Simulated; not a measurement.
YSi. A set of calculations on one system.

Space group Cmcm; the calculation finds a residual pressure of about −3 GPa at this fixed cell. The cell comes from a database of computed structures, not from a measurement.

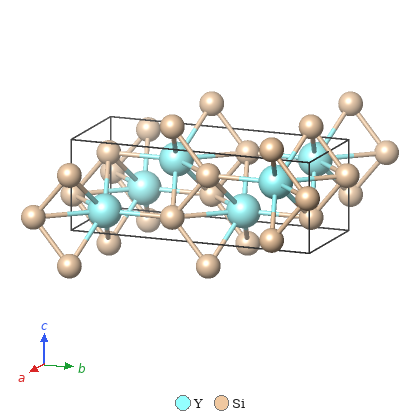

The conventional cell.

```
CELL_PARAMETERS angstrom
4.28660 0.00000 0.00000
0.00000 10.56755 0.00000
0.00000 0.00000 3.83365
ATOMIC_POSITIONS crystal
Y 0.00000 0.85937 0.75000
Y 0.50000 0.35937 0.75000
Y 0.50000 0.64063 0.25000
Y 0.00000 0.14063 0.25000
Si 0.00000 0.57552 0.75000
Si 0.50000 0.07552 0.75000
Si 0.50000 0.92448 0.25000
Si 0.00000 0.42448 0.25000
```

Theory: DFT PBEsol, scalar-relativistic, plane waves, PAW.

Core electrons are frozen (PAW), so the maps are meaningful between the atoms, not at the nuclei.

Part 1: Bonding charge

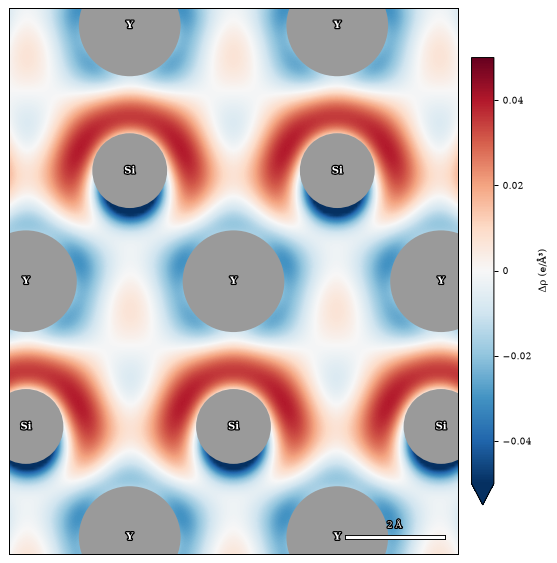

Bonding charge density, ρ(crystal) − Σ ρ(neutral atoms): a map on the (001) plane of the conventional cell, with grey discs over the atomic cores. Cores are masked to 1.0 Å (Y) and 0.8 Å (Si).

Read the map: where is density gained and where lost?

Si–Si (2.49 Å): Δρ is +0.07 e/Å³ at the midpoint (this contact isn't in the plane drawn).
- Si–Y (2.96 Å): Δρ is +0.014 e/Å³ at the midpoint, so little or no bond charge builds up halfway.
- Y–Y (3.54 Å): Δρ is −0.018 e/Å³ at the midpoint (this contact isn't in the plane drawn).
- Over the whole cell, outside the masked cores, the largest gain, 0.07 e/Å³, lies 1.2 Å from a silicon nucleus, and the largest loss lies at the edge of the masked core of Si.
- In all about 0.16 e an atom is rearranged against the free atoms.
- Bader charges: Y +1.36 and Si −1.36 e. Among metals such charges hang on how the charge between the atoms is shared out.

Part 2: States by energy

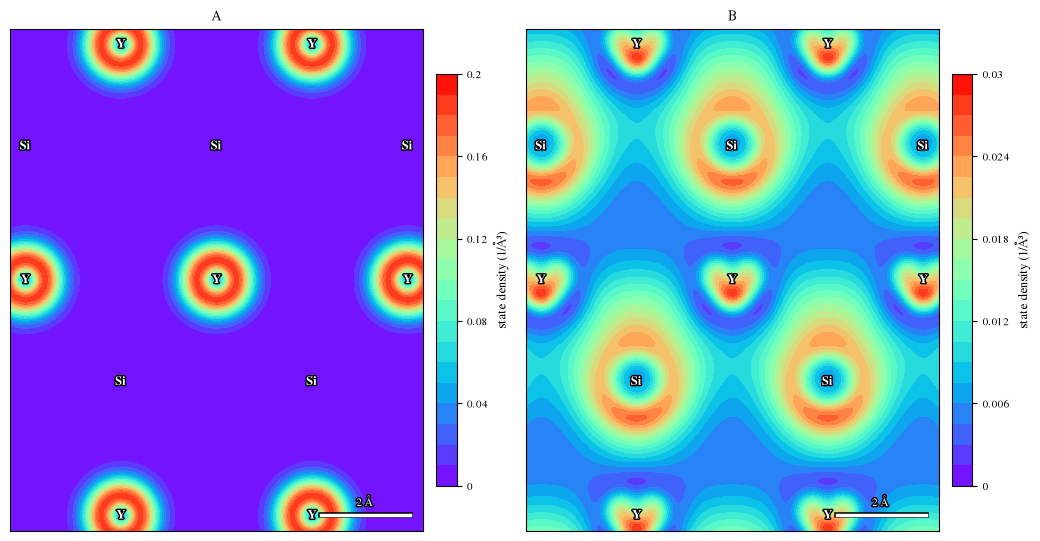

YSi: densities of the states in two energy windows, on the (001) plane of the conventional cell.

Match the panels to the energy ranges (zero at the Fermi level): −22.4 to −21.9 eV and −4.8 to −3.2 eV.

Panel A: −22.4 to −21.9 eV, a separate group of bands (semicore or deep states), mainly Y 4p (over 95 %).
Panel B: −4.8 to −3.2 eV, the lower third of the occupied valence band, mainly Si 3p (65 %), Y 4d (20 %) and Y 5s (10 %).
The characters are Löwdin shares on a minimal set of atomic orbitals. At the bottom of an sp band the diffuse p orbitals of such a set take a share of s-like charge between the atoms, so the p share there is overstated.

Part 3: Taking out a sublattice

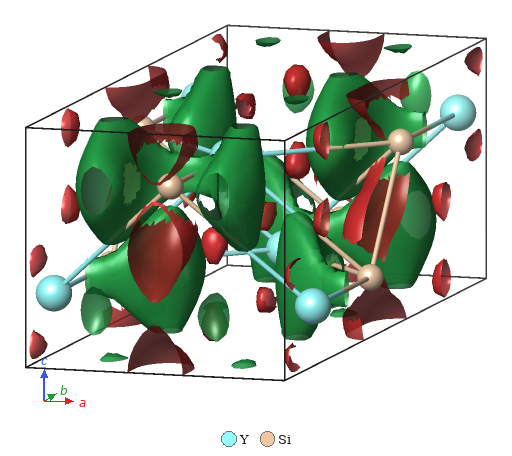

Density of the crystal less the densities of its Y sublattice and of the rest (Si), each computed alone with the atoms in place (the rest with spin, the Y sublattice without): green surfaces at +0.03 and red ones at −0.03 e/Å³, in the conventional cell seen slightly off an axis (the regions close to the nuclei are left out). Cores are masked to 1.0 Å (Y) and 0.8 Å (Si).

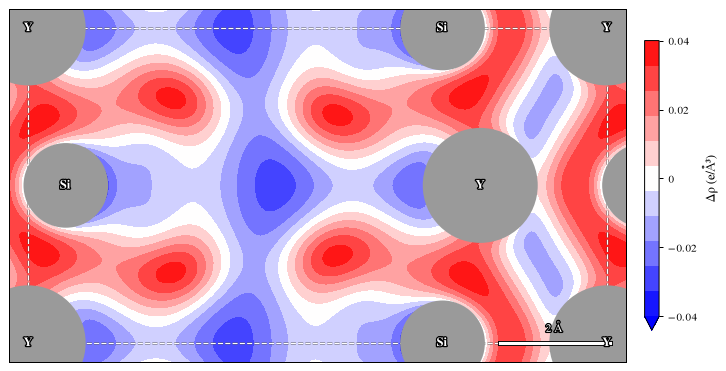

Also shown: a map on the (101) plane of the conventional cell, with grey discs over the atomic cores.

Which way does charge flow, and where does it go?

Over the whole cell, outside the masked cores, the largest gain, 0.07 e/Å³, lies 1.0 Å from a silicon nucleus (the plane drawn doesn't reach it), and the largest loss lies at the edge of the masked core of Si. About 0.4 e is rearranged for each Y atom. By Bader's partition Y carries +1.36 e, so it gives electrons to the rest. Among metals such charges hang on how the charge between the atoms is shared out.

How much energy binds the Y sublattice to the rest, with both frozen?

E(crystal) − E(Y sublattice) − E(rest) is −4.4 eV for each Y atom (negative: bound). The references are the frozen sublattices, not the elements, so this isn't a formation energy. A moment in a sublattice run without spin would make it less negative.

Part 4: Change of volume

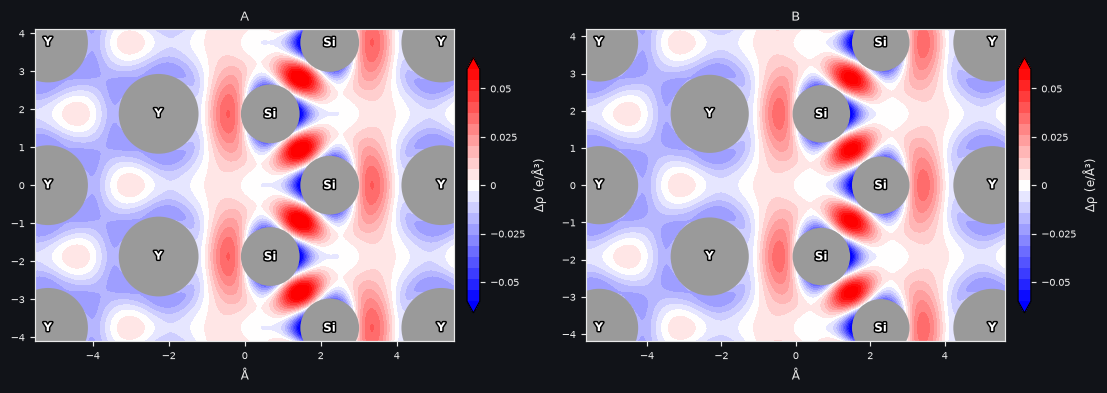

YSi: deformation density on the (100) plane of the conventional cell at two volumes, with the same fractional coordinates and one colour scale. Grey discs cover the cores. Panel A has 94 % of the volume of panel B.

How do bonds, bonding charge and pressure respond to this change of volume?

From B to A, Si–Si goes from 2.49 to 2.44 Å, and Δρ at its midpoint from +0.067 to +0.071 e/Å³. From B to A, Si–Y goes from 2.96 to 2.90 Å, and Δρ at its midpoint stays at +0.014 e/Å³. The pressure is −2.7 GPa in B and 3.3 GPa in A. The rearranged charge is 0.16 e an atom in B and 0.15 e in A.

Part 5: Putting it together

The two pressures give a mean stiffness −ΔP/Δln V of about 97 GPa over this range, with the atoms held at their fractional positions.

Time and hardware: 5 timed runs behind this (inputs of 2 to 4 atoms) needed 23 to 78 s of wall time each (median 67 s), on one thread of Arm Neoverse N1. Launch command: `dft run input.yaml --threads 1 --pin off --max-ram 2560MiB --backend cpu --events-out ev --progress --plain --runs-dir out`. The hosts were shared with other jobs. The program was a development build.
